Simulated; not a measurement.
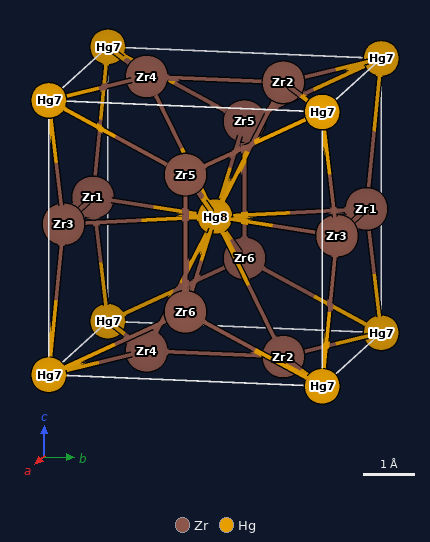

Figure 1. The structure as given in the input (ball-and-stick view of the cell of the calculation, seen slightly off an axis; atoms are numbered from 1 in the order of the input). An atom can appear more than once, as a periodic image. Near neighbours in the periodic cell (some may lie outside the picture): Zr has 4 Hg at 3.11 Å and 2 Zr at 2.78 Å; Hg has 12 Zr at 3.11 Å.

# What a change does: single-point calculation on Zr3Hg

System: Zr3Hg (Pm-3n, 8 atoms in the cell).
Method of run A: DFT PBE, scalar-relativistic, plane waves, PAW, no spin polarisation.

The structure derives from an entry of the Crystallography Open Database. Text and figures count atoms from 1; the logs count them from 0 in places.

Input, run A:
```yaml
crystal:
  lattice:
    - [5.56, 0.0, 0.0]
    - [0.0, 5.56, 0.0]
    - [0.0, 0.0, 5.56]
  atoms:
    - { symbol: Zr, position: [0.25, 0.0, 0.5] }
    - { symbol: Zr, position: [0.5, 0.75, 0.0] }
    - { symbol: Zr, position: [0.75, 0.0, 0.5] }
    - { symbol: Zr, position: [0.5, 0.25, 0.0] }
    - { symbol: Zr, position: [0.0, 0.5, 0.75] }
    - { symbol: Zr, position: [0.0, 0.5, 0.25] }
    - { symbol: Hg, position: [0.0, 0.0, 0.0] }
    - { symbol: Hg, position: [0.5, 0.5, 0.5] }
basis:
  ecutwfc: 420
  fft_grid_basis: typed
kpoints:
  mp_grid: { grid: [6, 6, 6] }
hamiltonian:
  xc: pbe
  pseudopotentials: { kind: paw }
scf:
  occupations: { method: gaussian, width: 0.05 }
output:
  forces: true
  stress: true
  eigenvalues: true
  bader: true
  write_density: true
  volumetric_format: npy
  elf: true
```

Launched with:
```bash
dft run input.yaml --threads 2 --pin off --max-ram 4096MiB --backend cpu --events-out ev --progress --plain --runs-dir out
```

Hardware: 2 threads of Arm Neoverse N1, 98 GiB of memory available, shared host.

Output, shortened to warnings, some set-up lines, iterations and results (run A):
```
Basis set: ecut = 420 eV, 3407 PW (Γ), exchange–correlation on 80×80×80 points (8 copies of the dense FFT grid, shifted against one another)
Symmetry: 48 space group operations
k-points: 20 of 216
Initial density: superposition of atomic densities (neutral atoms: chi_scale 0, normalization atom), corrected by the library's trained network
[...]
SCF iter   1: F=—  HF=-52731.413971 eV  |F-HF|=—  |Δ(HF+E_count)|=         —  Δρ=3.78e-3  dr2=1.91e-2  ethr=1.77e-3  ⟨swp⟩=4.5  Hψ=4334  notcnv=0  defer=12
SCF iter   2: F=—  HF=-52731.415292 eV  |F-HF|=—  |Δ(HF+E_count)|=   1.32e-3  Δρ=2.44e-3  dr2=8.46e-3  ethr=1.71e-5  ⟨swp⟩=1.6  Hψ=1620  notcnv=0  defer=18
SCF iter   3: F=—  HF=-52731.415121 eV  |F-HF|=—  |Δ(HF+E_count)|=   1.71e-4  Δρ=2.69e-4  dr2=7.64e-5  ethr=7.55e-6  ⟨swp⟩=2.0  Hψ=1494  notcnv=0  defer=18
SCF iter   4: F=—  HF=-52731.415084 eV  |F-HF|=—  |Δ(HF+E_count)|=   3.67e-5  Δρ=1.06e-4  dr2=1.28e-5  ethr=6.82e-8  ⟨swp⟩=2.5  Hψ=2095  notcnv=0  defer=18
SCF iter   5: F=—  HF=-52731.415086 eV  |F-HF|=—  |Δ(HF+E_count)|=   1.53e-6  Δρ=1.33e-5  dr2=3.54e-7  ethr=1.14e-8  ⟨swp⟩=2.0  Hψ=1615  notcnv=0  defer=18
SCF iter   6: F=-52731.415086 eV  HF=-52731.415086 eV  |F-HF|=1.45e-8  |Δ(HF+E_count)|=   1.25e-8  Δρ=4.80e-6  dr2=3.66e-8  ethr=8.93e-11  ⟨swp⟩=9.1  Hψ=5059  notcnv=0
SCF 1 converged in 6 iterations: F = -52731.415086 eV  dr2 = 3.66e-8
SCF converged after 6 iterations
Free energy (F): -52731.415086 eV
Harris-Foulkes:  -52731.415086 eV  (|F-HF|=1.45e-8)
Internal energy: -52731.403507 eV  (E = F + TS)
E sigma→0 (E₀):  -52731.409297 eV
Entropy (-TS):   -0.011579 eV (-1.447 meV/atom)
Fermi energy:    15.509685 eV
--- Per-component energies (eV) ---
  E_band       = -1221.898863
  E_kinetic    = 3211.122757
  E_local      = -8924.882871  (includes V_loc(G=0)·N_el)
  E_nonlocal   = 619.737539
  E_hartree    = 3453.469165
  E_xc         = -1416.712036
  E_vxc        = -1678.541181  (∫ρ·V_xc dr)
  E_paw        = -37607.739937  (= ΣΔE_a)
  E_vpaw       = -1356.268001  (= ΣTr[D̂ρ^β])
  E_aug_tail   = 0.001991  (compensation charges beyond the density's cutoff)
  E_ewald      = -12066.400115
  E_smearing   = -0.011579  (= −TS)
  E_closure    = -0.000000  (closes the sum)
  Σ components = -52731.415086   (vs F -52731.415086, Δ=0.00e0)
--- Forces (eV/Å), atoms counted from 1 ---
  atom   1  Zr    -0.00000000     0.00000000     0.00000000
  atom   2  Zr    -0.00000000     0.00000000     0.00000000
  atom   3  Zr    -0.00000000    -0.00000000     0.00000000
  atom   4  Zr     0.00000000    -0.00000000     0.00000000
  atom   5  Zr     0.00000000     0.00000000    -0.00000000
  atom   6  Zr     0.00000000     0.00000000     0.00000000
  atom   7  Hg     0.00000000     0.00000000     0.00000000
  atom   8  Hg     0.00000000    -0.00000000     0.00000000
  max |Σ_I F_I| component: 1.82e-17 eV/Å
--- Stress (GPa, compression-positive) ---
        2.249745       0.000000       0.000000
       -0.000000       2.249745       0.000000
        0.000000       0.000000       2.249745
  P = ⅓ Tr σ = 2.2497 GPa (22.497 kbar)
--- Bader charges: 8 sites ---
  site symbol  charge [e]  shift [e]
     0     Zr      0.5980     0.0000
     1     Zr      0.5979     0.0000
     2     Zr      0.5980     0.0000
     3     Zr      0.5980     0.0000
     4     Zr      0.5980     0.0000
     5     Zr      0.5980     0.0000
     6     Hg     -1.7939     0.0000
     7     Hg     -1.7939     0.0000
  estimated error of the sums over rays = 6.1e-4 e
```

Run B used a changed input.

The two runs side by side:

```tsv
quantity	run A	run B
outcome	converged	converged
free energy per atom (eV)	−6591.4269	−6438.9923
energy per atom, smearing taken to zero (eV)	−6591.4262	−6438.9916
gap on the mesh (eV)	0.00	0.00
pressure (GPa)	2.25	−5.51
largest force (eV/Å)	0.000	0.000
SCF iterations	6	6
irreducible k-points	20	20
plane waves at Γ	3407	3407
wall time (shared host)	49 s	45 s
```

What was changed in the input?

The change (lines with − go, lines with + come):
```diff
-  xc: pbe
+  xc: lda
-  elf: true
```

The total energies belong to different methods, so their difference says nothing on which is more stable or more accurate. The pressure goes from 2.25 to −5.51 GPa. The functional changes from PBE to LDA. Along LDA, PBEsol, PBE and RPBE the binding weakens and the preferred volume grows, so the same cell is under more pressure with the later ones. The number of SCF iterations is the same.

Output, shortened to warnings, some set-up lines, iterations and results (run B):
```
Basis set: ecut = 420 eV, 3407 PW (Γ)
Symmetry: 48 space group operations
k-points: 20 of 216
Initial density: superposition of atomic densities (neutral atoms: chi_scale 0, normalization atom), corrected by the library's trained network
[...]
SCF iter   1: F=—  HF=-51511.942355 eV  |F-HF|=—  |Δ(HF+E_count)|=         —  Δρ=6.12e-3  dr2=2.86e-2  ethr=1.77e-3  ⟨swp⟩=4.5  Hψ=4345  notcnv=0  defer=9
SCF iter   2: F=—  HF=-51511.940192 eV  |F-HF|=—  |Δ(HF+E_count)|=   2.16e-3  Δρ=3.55e-3  dr2=1.13e-2  ethr=2.56e-5  ⟨swp⟩=1.1  Hψ=1583  notcnv=0  defer=18
SCF iter   3: F=—  HF=-51511.938441 eV  |F-HF|=—  |Δ(HF+E_count)|=   1.75e-3  Δρ=4.16e-4  dr2=2.05e-4  ethr=1.01e-5  ⟨swp⟩=2.0  Hψ=1489  notcnv=0  defer=18
SCF iter   4: F=—  HF=-51511.938436 eV  |F-HF|=—  |Δ(HF+E_count)|=   5.31e-6  Δρ=1.54e-4  dr2=2.58e-5  ethr=1.83e-7  ⟨swp⟩=2.5  Hψ=2049  notcnv=0  defer=18
SCF iter   5: F=—  HF=-51511.938421 eV  |F-HF|=—  |Δ(HF+E_count)|=   1.49e-5  Δρ=1.93e-5  dr2=5.63e-7  ethr=2.31e-8  ⟨swp⟩=2.0  Hψ=1480  notcnv=0  defer=18
SCF iter   6: F=-51511.938421 eV  HF=-51511.938421 eV  |F-HF|=8.26e-9  |Δ(HF+E_count)|=   6.37e-8  Δρ=4.95e-6  dr2=3.12e-8  ethr=8.93e-11  ⟨swp⟩=8.9  Hψ=5192  notcnv=0
SCF 1 converged in 6 iterations: F = -51511.938421 eV  dr2 = 3.12e-8
SCF converged after 6 iterations
Free energy (F): -51511.938421 eV
Harris-Foulkes:  -51511.938421 eV  (|F-HF|=8.26e-9)
Internal energy: -51511.926665 eV  (E = F + TS)
E sigma→0 (E₀):  -51511.932543 eV
Entropy (-TS):   -0.011756 eV (-1.470 meV/atom)
Fermi energy:    15.203023 eV
--- Per-component energies (eV) ---
  E_band       = -1251.897066
  E_kinetic    = 3212.465926
  E_local      = -8969.961853  (includes V_loc(G=0)·N_el)
  E_nonlocal   = 661.166221
  E_hartree    = 3453.499346
  E_xc         = -1405.585629
  E_vxc        = -1674.057317  (∫ρ·V_xc dr)
  E_paw        = -36400.486974  (= ΣΔE_a)
  E_vpaw       = -1388.501635  (= ΣTr[D̂ρ^β])
  E_aug_tail   = 0.001821  (compensation charges beyond the density's cutoff)
  E_ewald      = -12066.400115
  E_core_change = 3.374591  (= ΣΔE_core)
  E_smearing   = -0.011756  (= −TS)
  E_closure    = 0.000000  (closes the sum)
  Σ components = -51511.938421   (vs F -51511.938421, Δ=0.00e0)
--- Forces (eV/Å), atoms counted from 1 ---
  atom   1  Zr     0.00000000     0.00000000     0.00000000
  atom   2  Zr    -0.00000000     0.00000000     0.00000000
  atom   3  Zr    -0.00000000    -0.00000000    -0.00000000
  atom   4  Zr     0.00000000    -0.00000000     0.00000000
  atom   5  Zr    -0.00000000     0.00000000     0.00000000
  atom   6  Zr    -0.00000000     0.00000000     0.00000000
  atom   7  Hg    -0.00000000    -0.00000000     0.00000000
  atom   8  Hg     0.00000000    -0.00000000    -0.00000000
  max |Σ_I F_I| component: 1.85e-17 eV/Å
--- Stress (GPa, compression-positive) ---
       -5.510235      -0.000000       0.000000
        0.000000      -5.510235       0.000000
        0.000000       0.000000      -5.510235
  P = ⅓ Tr σ = -5.5102 GPa (-55.102 kbar)
--- Bader charges: 8 sites ---
  site symbol  charge [e]  shift [e]
     0     Zr      0.5746     0.0000
     1     Zr      0.5746     0.0000
     2     Zr      0.5746     0.0000
     3     Zr      0.5746     0.0000
     4     Zr      0.5746     0.0000
     5     Zr      0.5746     0.0000
     6     Hg     -1.7238     0.0000
     7     Hg     -1.7239     0.0000
  estimated error of the sums over rays = 5.0e-4 e
```

For both runs: Spin–orbit coupling is left out, which matters for Hg. For run B: The cell is under a tension of 5.5 GPa at this level, so it is not at its volume of zero pressure.
